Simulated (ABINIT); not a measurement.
Phonon calculation, with input and output: AgRh (part 2 of 2)

AgRh (P-6m2, 2 atoms in the cell); Kohn-Sham DFT of a periodic cell, LDA, PseudoDojo NC SR LDA v0.4.1 standard, no spin polarisation (ABINIT 10.8.3); cutoff 1088.46 eV, 12×12×8 k-mesh, methfessel-paxton of 0.136 eV. The structure derives from a Materials Project entry.

Geometry of the input (Å; fractional positions):
```
2.7776  0.0000  0.0000
-1.3888  2.4055  0.0000
0.0000  0.0000  4.8086
Ag 0.0000  0.0000  0.5000
Rh 0.6667  0.3333  0.0000
```

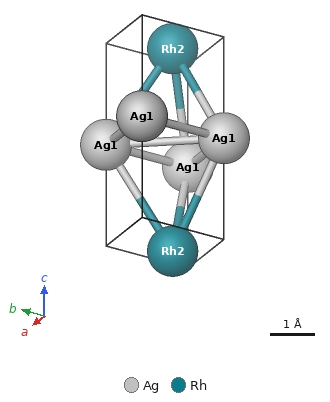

Figure 1. The structure (ball-and-stick view of the cell of the calculation, seen at an oblique angle; atoms are numbered from 1 in the order of the input). An atom can appear more than once, as a periodic image.

## Output, continued
```
================================================================================
== DATASET  2 ==================================================================

--- !DatasetInfo
iteration_state: {dtset: 2, }
dimensions: {natom: 2, nkpt: 580, mband: 26, nsppol: 1, nspinor: 1, nspden: 1, mpw: 2650, }
cutoff_energies: {ecut:  40.0, pawecutdg:  -1.0, }
electrons: {nelect:   3.60000000E+01, charge:   0.00000000E+00, occopt:   6.00000000E+00, tsmear:   4.99791000E-03, }
meta: {optdriver: 1, rfphon: 1, }
...

 mkfilename : getwfk/=0, take file _WFK from output of DATASET   1.

 Exchange-correlation functional for the present dataset will be:
  LDA: Perdew-Wang 92 LSD fit to Ceperley-Alder data - ixc=7
  J.P.Perdew and Y.Wang, PRB 45, 13244 (1992)

 Real(R)+Recip(G) space primitive vectors, cartesian coordinates (Bohr,Bohr^-1):
 R(1)=  5.2488810  0.0000000  0.0000000  G(1)=  0.1905168  0.1099949  0.0000000
 R(2)= -2.6244405  4.5456643  0.0000000  G(2)=  0.0000000  0.2199898  0.0000000
 R(3)=  0.0000000  0.0000000  9.0869408  G(3)=  0.0000000  0.0000000  0.1100480
 Unit cell volume ucvol=  2.1681123E+02 bohr^3
 Angles (23,13,12)=  9.00000000E+01  9.00000000E+01  1.20000000E+02 degrees
 setup1 : take into account q-point for computing boxcut.

 getcut: wavevector=  0.0000  0.0000  0.0000  ngfft=  30  30  54
         ecut(hartree)=     40.000   => boxcut(ratio)=   2.00900
--------------------------------------------------------------------------------

 ==>  initialize data related to q vector <==

 The list of irreducible perturbations for this q vector is:
    1)    idir= 1    ipert=   1
    2)    idir= 3    ipert=   1
    3)    idir= 1    ipert=   2
    4)    idir= 3    ipert=   2

================================================================================

 The perturbation idir=   2  ipert=   1 is
 symmetric of a previously calculated perturbation.
 So, its SCF calculation is not needed.

 The perturbation idir=   2  ipert=   2 is
 symmetric of a previously calculated perturbation.
 So, its SCF calculation is not needed.

--------------------------------------------------------------------------------
 Perturbation wavevector (in red.coord.)   0.000000  0.000000  0.000000
 Perturbation : displacement of atom   1   along direction   1
 Found     2 symmetries that leave the perturbation invariant.
 symkpt : the number of k-points, thanks to the symmetries,
 is reduced to   370 .

--------------------------------------------------------------------------------

--------------------------------------------------------------------------------

 dfpt_looppert : total number of electrons, from k and k+q
  fully or partially occupied states are    3.600000E+01 and    3.600000E+01.
 Initialisation of the first-order wave-functions :
  ireadwf=   0

--- !BeginCycle
iteration_state: {dtset: 2, }
solver: {iscf: 7, nstep: 80, nline: 4, wfoptalg: 0, }
tolerances: {tolvrs: 1.00E-08, }
...

     iter   2DEtotal(Ha)        deltaE(Ha) residm    vres2
-ETOT  1   1.3861992607563     -5.806E+03 4.896E+00 4.359E+02
 ETOT  2  0.22877173045981     -1.157E+00 5.345E-02 3.103E+01
 ETOT  3  0.21119682270182     -1.757E-02 2.115E-03 2.404E+00
 ETOT  4  0.20829665515976     -2.900E-03 2.893E-04 6.624E-02
 ETOT  5  0.20822984262941     -6.681E-05 5.233E-05 3.760E-04
 ETOT  6  0.20822952245271     -3.202E-07 8.314E-06 1.319E-04
 ETOT  7  0.20822954222331      1.977E-08 1.698E-06 2.462E-04
 ETOT  8  0.20822948356908     -5.865E-08 2.208E-07 1.659E-07
 ETOT  9  0.20822948347814     -9.095E-11 5.945E-08 8.637E-10

 At SCF step    9       vres2   =  8.64E-10 < tolvrs=  1.00E-08 =>converged.
================================================================================

 ----iterations are completed or convergence reached----

 Mean square residual over all n,k,spin=   21.570E-12; max=  59.451E-09

 2DEtotal=    0.2082294835E+00 Ha. Also 2DEtotal=    0.566621290272E+01 eV
    (2DErelax=   -5.8067914951E+03 Ha. 2DEnonrelax=    5.8069997246E+03 Ha)
    (  non-var. 2DEtotal :    2.0823574321E-01 Ha)

--------------------------------------------------------------------------------
 Perturbation wavevector (in red.coord.)   0.000000  0.000000  0.000000
 Perturbation : displacement of atom   1   along direction   3
 Found     6 symmetries that leave the perturbation invariant.
 symkpt : the number of k-points, thanks to the symmetries,
 is reduced to   131 .

--------------------------------------------------------------------------------

--------------------------------------------------------------------------------

 dfpt_looppert : total number of electrons, from k and k+q
  fully or partially occupied states are    3.600000E+01 and    3.600000E+01.
 Initialisation of the first-order wave-functions :
  ireadwf=   0

--- !BeginCycle
iteration_state: {dtset: 2, }
solver: {iscf: 7, nstep: 80, nline: 4, wfoptalg: 0, }
tolerances: {tolvrs: 1.00E-08, }
...

     iter   2DEtotal(Ha)        deltaE(Ha) residm    vres2
-ETOT  1   7.7697884200370     -1.911E+04 1.273E+01 7.324E+02
 ETOT  2   4.9632820432798     -2.807E+00 1.049E-01 3.331E+02
 ETOT  3   4.8966063118696     -6.668E-02 1.025E-02 1.961E+00
 ETOT  4   4.8960929090845     -5.134E-04 7.359E-03 2.203E-01
 ETOT  5   4.8960637909968     -2.912E-05 9.079E-04 6.400E-03
 ETOT  6   4.8960627381512     -1.053E-06 7.114E-04 9.537E-05
 ETOT  7   4.8960627074503     -3.070E-08 9.365E-05 6.640E-06
 ETOT  8   4.8960627078359      3.856E-10 7.354E-05 9.746E-06
 ETOT  9   4.8960627058059     -2.030E-09 9.937E-06 2.445E-08
 ETOT 10   4.8960627059623      1.564E-10 7.818E-06 5.040E-10

 At SCF step   10       vres2   =  5.04E-10 < tolvrs=  1.00E-08 =>converged.
================================================================================

 ----iterations are completed or convergence reached----

 Mean square residual over all n,k,spin=   24.868E-10; max=  78.181E-07

 2DEtotal=    0.4896062706E+01 Ha. Also 2DEtotal=    0.133228653376E+03 eV
    (2DErelax=   -1.9114198286E+04 Ha. 2DEnonrelax=    1.9119094349E+04 Ha)
    (  non-var. 2DEtotal :    4.8960560495E+00 Ha)

--------------------------------------------------------------------------------
 Perturbation wavevector (in red.coord.)   0.000000  0.000000  0.000000
 Perturbation : displacement of atom   2   along direction   1
 Found     2 symmetries that leave the perturbation invariant.
 symkpt : the number of k-points, thanks to the symmetries,
 is reduced to   370 .

--------------------------------------------------------------------------------

--------------------------------------------------------------------------------

 dfpt_looppert : total number of electrons, from k and k+q
  fully or partially occupied states are    3.600000E+01 and    3.600000E+01.
 Initialisation of the first-order wave-functions :
  ireadwf=   0

--- !BeginCycle
iteration_state: {dtset: 2, }
solver: {iscf: 7, nstep: 80, nline: 4, wfoptalg: 0, }
tolerances: {tolvrs: 1.00E-08, }
...

     iter   2DEtotal(Ha)        deltaE(Ha) residm    vres2
-ETOT  1   1.4234170747520     -4.075E+03 1.344E+01 2.924E+02
 ETOT  2  0.21977741636397     -1.204E+00 1.369E-01 1.036E+01
 ETOT  3  0.21533112481779     -4.446E-03 1.208E-03 5.608E+00
 ETOT  4  0.20835623017797     -6.975E-03 3.941E-04 1.769E-02
 ETOT  5  0.20834313273713     -1.310E-05 2.344E-05 7.390E-03
 ETOT  6  0.20834161355947     -1.519E-06 9.037E-06 1.290E-03
 ETOT  7  0.20834129812624     -3.154E-07 8.091E-07 1.083E-05
 ETOT  8  0.20834129376613     -4.360E-09 2.287E-07 1.035E-08
 ETOT  9  0.20834129375658     -9.550E-12 2.809E-08 2.634E-09

 At SCF step    9       vres2   =  2.63E-09 < tolvrs=  1.00E-08 =>converged.
================================================================================

 ----iterations are completed or convergence reached----

 Mean square residual over all n,k,spin=   83.974E-13; max=  28.088E-09

 2DEtotal=    0.2083412938E+00 Ha. Also 2DEtotal=    0.566925541541E+01 eV
    (2DErelax=   -4.0765915045E+03 Ha. 2DEnonrelax=    4.0767998458E+03 Ha)
    (  non-var. 2DEtotal :    2.0834971861E-01 Ha)

--------------------------------------------------------------------------------
 Perturbation wavevector (in red.coord.)   0.000000  0.000000  0.000000
 Perturbation : displacement of atom   2   along direction   3
 Found     6 symmetries that leave the perturbation invariant.
 symkpt : the number of k-points, thanks to the symmetries,
 is reduced to   131 .

--------------------------------------------------------------------------------

--------------------------------------------------------------------------------

 dfpt_looppert : total number of electrons, from k and k+q
  fully or partially occupied states are    3.600000E+01 and    3.600000E+01.
 Initialisation of the first-order wave-functions :
  ireadwf=   0

--- !BeginCycle
iteration_state: {dtset: 2, }
solver: {iscf: 7, nstep: 80, nline: 4, wfoptalg: 0, }
tolerances: {tolvrs: 1.00E-08, }
...

     iter   2DEtotal(Ha)        deltaE(Ha) residm    vres2
-ETOT  1   9.4709409656555     -1.361E+04 3.879E+01 4.446E+03
 ETOT  2   4.9680863870528     -4.503E+00 1.010E-01 1.244E+02
 ETOT  3   4.8980365754926     -7.005E-02 1.685E-02 5.969E+00
 ETOT  4   4.8955187570521     -2.518E-03 1.454E-03 6.840E-02
 ETOT  5   4.8954932065792     -2.555E-05 1.192E-03 1.467E-03
 ETOT  6   4.8954929822851     -2.243E-07 1.252E-04 4.234E-04
 ETOT  7   4.8954929400463     -4.224E-08 1.104E-04 9.518E-05
 ETOT  8   4.8954929218928     -1.815E-08 1.236E-05 1.770E-05
 ETOT  9   4.8954929176127     -4.280E-09 1.105E-05 1.220E-08
 ETOT 10   4.8954929178419      2.292E-10 1.250E-06 1.939E-09

 At SCF step   10       vres2   =  1.94E-09 < tolvrs=  1.00E-08 =>converged.
================================================================================

 ----iterations are completed or convergence reached----

 Mean square residual over all n,k,spin=   39.775E-11; max=  12.503E-07

 2DEtotal=    0.4895492918E+01 Ha. Also 2DEtotal=    0.133213148652E+03 eV
    (2DErelax=   -1.3616583405E+04 Ha. 2DEnonrelax=    1.3621478898E+04 Ha)
    (  non-var. 2DEtotal :    4.8954946910E+00 Ha)

================================================================================

 ---- first-order wavefunction calculations are completed ----

 ==> Compute Derivative Database <==

  Dynamical matrix, in cartesian coordinates,
   if specified in the inputs, asr has been imposed
     j1       j2             matrix element
  dir pert dir pert     real part    imaginary part

   1    1   1    1         0.0075379034        -0.0000000000
   1    1   1    2        -0.0075379034         0.0000000000

   2    1   2    1         0.0075379034         0.0000000000
   2    1   2    2        -0.0075379034        -0.0000000000

   3    1   3    1         0.0592593550         0.0000000000
   3    1   3    2        -0.0592593550        -0.0000000000

   1    2   1    1        -0.0075382920        -0.0000000000
   1    2   1    2         0.0075382920         0.0000000000

   2    2   2    1        -0.0075382921         0.0000000000
   2    2   2    2         0.0075382921        -0.0000000000

   3    2   3    1        -0.0592594296         0.0000000000
   3    2   3    2         0.0592594296        -0.0000000000

  Phonon wavevector (reduced coordinates) :  0.00000  0.00000  0.00000
 Phonon energies in Hartree :
   0.000000E+00  0.000000E+00  0.000000E+00  2.802162E-04  2.802162E-04
   7.856710E-04
 Phonon frequencies in cm-1    :
   0.000000E+00  0.000000E+00  0.000000E+00  6.150034E+01  6.150034E+01
   1.724349E+02

== END DATASET(S) ==============================================================
================================================================================

 -outvars: echo values of variables after computation  --------
            acell      1.0000000000E+00  1.0000000000E+00  1.0000000000E+00 Bohr
           etotal1    -2.7228300811E+02
           etotal2     4.8954929178E+00
            fcart1    -0.0000000000E+00 -0.0000000000E+00 -0.0000000000E+00
                      -0.0000000000E+00 -0.0000000000E+00 -0.0000000000E+00
            fcart2     0.0000000000E+00  0.0000000000E+00  0.0000000000E+00
                       0.0000000000E+00  0.0000000000E+00  0.0000000000E+00
            rprim      5.2488809846E+00  0.0000000000E+00  0.0000000000E+00
                      -2.6244404923E+00  4.5456642742E+00  0.0000000000E+00
                       0.0000000000E+00  0.0000000000E+00  9.0869408223E+00
           strten1     5.6568425915E-04  5.6568425754E-04  5.1948863980E-04
                       0.0000000000E+00  0.0000000000E+00  0.0000000000E+00
           strten2     0.0000000000E+00  0.0000000000E+00  0.0000000000E+00
                       0.0000000000E+00  0.0000000000E+00  0.0000000000E+00
           xangst      0.0000000000E+00  0.0000000000E+00  2.4043009984E+00
                       1.3887940990E+00  8.0182064690E-01  0.0000000000E+00
             xred      0.0000000000E+00  0.0000000000E+00  5.0000000000E-01
                       6.6666666667E-01  3.3333333333E-01  0.0000000000E+00
 Calculation completed.
```

## File anaddb.abo
```
.Version 10.8.3 of ANADDB
================================================================================

 -outvars_anaddb: echo values of input variables ----------------------

 Miscellaneous information :
       eivec         1
         asr         1
      chneut         0
 First list of wavevector (reduced coord.) :
       nph1l         1
       qph1l
                     0.00000000E+00  0.00000000E+00  0.00000000E+00    1.000E+00

================================================================================

 read the DDB information and perform some checks

  ==== Info on the Cryst% object ====
 Real(R)+Recip(G) space primitive vectors, cartesian coordinates (Bohr,Bohr^-1):
 R(1)=  5.2488810  0.0000000  0.0000000  G(1)=  0.1905168  0.1099949  0.0000000
 R(2)= -2.6244405  4.5456643  0.0000000  G(2)=  0.0000000  0.2199898  0.0000000
 R(3)=  0.0000000  0.0000000  9.0869408  G(3)=  0.0000000  0.0000000  0.1100480
 Unit cell volume ucvol=  2.1681123E+02 bohr^3
 Angles (23,13,12)=  9.00000000E+01  9.00000000E+01  1.20000000E+02 degrees
 Time-reversal symmetry is present
 Reduced atomic positions [iatom, xred, symbol]:
    1)    0.0000000  0.0000000  0.5000000  Ag
    2)    0.6666667  0.3333333  0.0000000  Rh

 DDB file with 3 blocks has been read.

================================================================================

 Treat the first list of vectors

  Phonon wavevector (reduced coordinates) :  0.00000  0.00000  0.00000
 Phonon energies in Hartree :
   0.000000E+00  0.000000E+00  0.000000E+00  2.802162E-04  2.802162E-04
   7.856710E-04
 Phonon frequencies in cm-1    :
   0.000000E+00  0.000000E+00  0.000000E+00  6.150034E+01  6.150034E+01
   1.724349E+02

 Eigendisplacements
 (will be given, for each mode : in cartesian coordinates
   for each atom the real part of the displacement vector,
   then the imaginary part of the displacement vector - absolute values smaller than 1.0d-7 are set to zero)
  Mode number    1   Energy    0.000000E+00
 Attention : low frequency mode.
   (Could be unstable or acoustic mode)
   1  0.00000000E+00 -1.61330769E-03  0.00000000E+00
      0.00000000E+00  0.00000000E+00  0.00000000E+00
   2  0.00000000E+00 -1.61326611E-03  0.00000000E+00
      0.00000000E+00  0.00000000E+00  0.00000000E+00
  Mode number    2   Energy    0.000000E+00
 Attention : low frequency mode.
   (Could be unstable or acoustic mode)
   1  1.61330769E-03  0.00000000E+00  0.00000000E+00
      0.00000000E+00  0.00000000E+00  0.00000000E+00
   2  1.61326611E-03  0.00000000E+00  0.00000000E+00
      0.00000000E+00  0.00000000E+00  0.00000000E+00
  Mode number    3   Energy    0.000000E+00
 Attention : low frequency mode.
   (Could be unstable or acoustic mode)
   1  0.00000000E+00  0.00000000E+00 -1.61328789E-03
      0.00000000E+00  0.00000000E+00  0.00000000E+00
   2  0.00000000E+00  0.00000000E+00 -1.61328687E-03
      0.00000000E+00  0.00000000E+00  0.00000000E+00
  Mode number    4   Energy    2.802162E-04
   1  0.00000000E+00 -1.57571833E-03  0.00000000E+00
      0.00000000E+00  0.00000000E+00  0.00000000E+00
   2  0.00000000E+00  1.65175119E-03  0.00000000E+00
      0.00000000E+00  0.00000000E+00  0.00000000E+00
  Mode number    5   Energy    2.802162E-04
   1  1.57571833E-03  0.00000000E+00  0.00000000E+00
      0.00000000E+00  0.00000000E+00  0.00000000E+00
   2 -1.65175119E-03  0.00000000E+00  0.00000000E+00
      0.00000000E+00  0.00000000E+00  0.00000000E+00
  Mode number    6   Energy    7.856710E-04
   1  0.00000000E+00  0.00000000E+00  1.57573861E-03
      0.00000000E+00  0.00000000E+00  0.00000000E+00
   2  0.00000000E+00  0.00000000E+00 -1.65173091E-03
      0.00000000E+00  0.00000000E+00  0.00000000E+00

 Analysis of degeneracies and characters (maximum tolerance=1.00E-06 a.u.)
 For each vibration mode, or group of modes if degenerate,
 the characters are given for each symmetry operation (see the list in the log file).
 Symmetry characters of vibration mode #   1
       degenerate with vibration modes #   2 to    3
  3.0 -1.0 -2.0  1.0 -0.0 -1.0  1.0  1.0 -0.0 -1.0 -2.0  1.0
 Symmetry characters of vibration mode #   4
        degenerate with vibration mode #   5
  2.0  0.0 -1.0 -0.0 -1.0  0.0  2.0  0.0 -1.0 -0.0 -1.0  0.0
 Symmetry characters of vibration mode #   6
  1.0 -1.0 -1.0  1.0  1.0 -1.0 -1.0  1.0  1.0 -1.0 -1.0  1.0

================================================================================

 anaddb : the run completed successfully.
```
